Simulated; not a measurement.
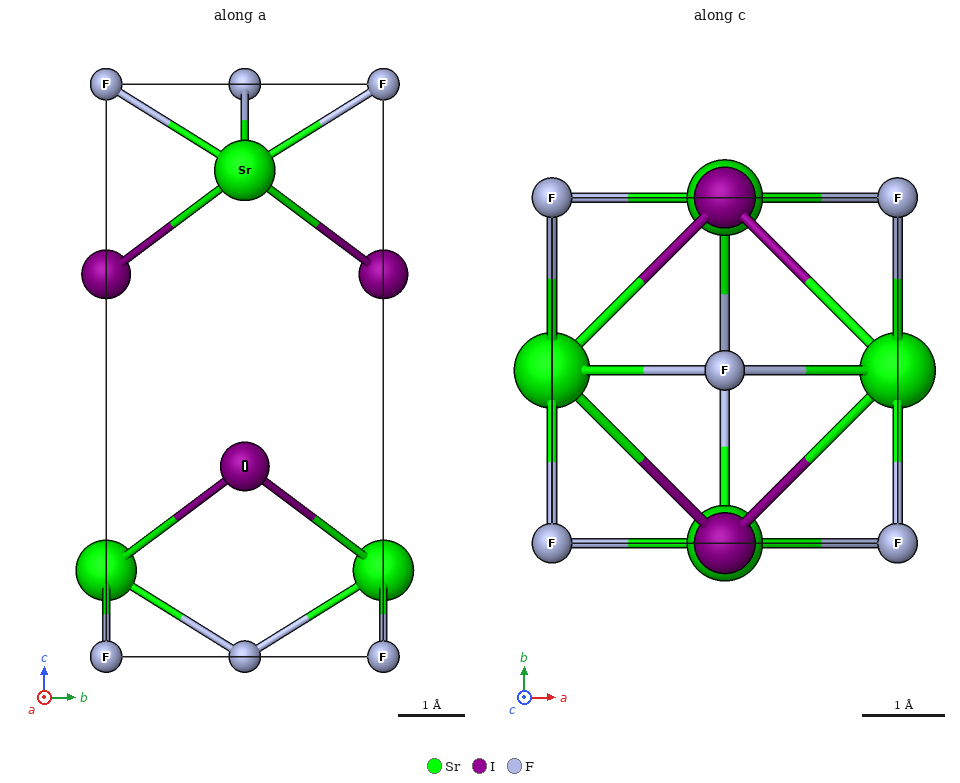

An orthographic ball-and-stick view of the structure, along the a axis and along the c axis. Atoms at the boundary of the conventional unit cell (the box) are drawn once for each face, edge or corner they touch.

SrIF, space group P4/nmm (No. 129), a = 4.25 Å, b = 4.25 Å, c = 8.77 Å, α = 90.00°, β = 90.00°, γ = 90.00°.

Method used: unnamed code, DFT, PBE, plane waves, PAW. It ran with a kinetic-energy cutoff of 420 eV, the zone sampled with 6×6×4 points, no spin polarisation.

Q: What is the electronic character?

A: An insulator at this level, with a gap of 4.46 eV, direct.

Q: Give the high-frequency dielectric constant.

A: ε∞ averages 3.6.

It goes back to a structure listed in the Materials Project. Earlier steps of the study, as a rule a relaxation of our own, may have changed the cell and positions, so they can lie some per cent off the listed ones. It went into a calculation with the program.

Time and hardware: the run behind this (6 atoms in its input) needed 59 s (wall time) on 4 threads of Arm Neoverse V1, with a peak memory of 1.7 GiB. The host was shared, so the time is rough. The program was a development build.
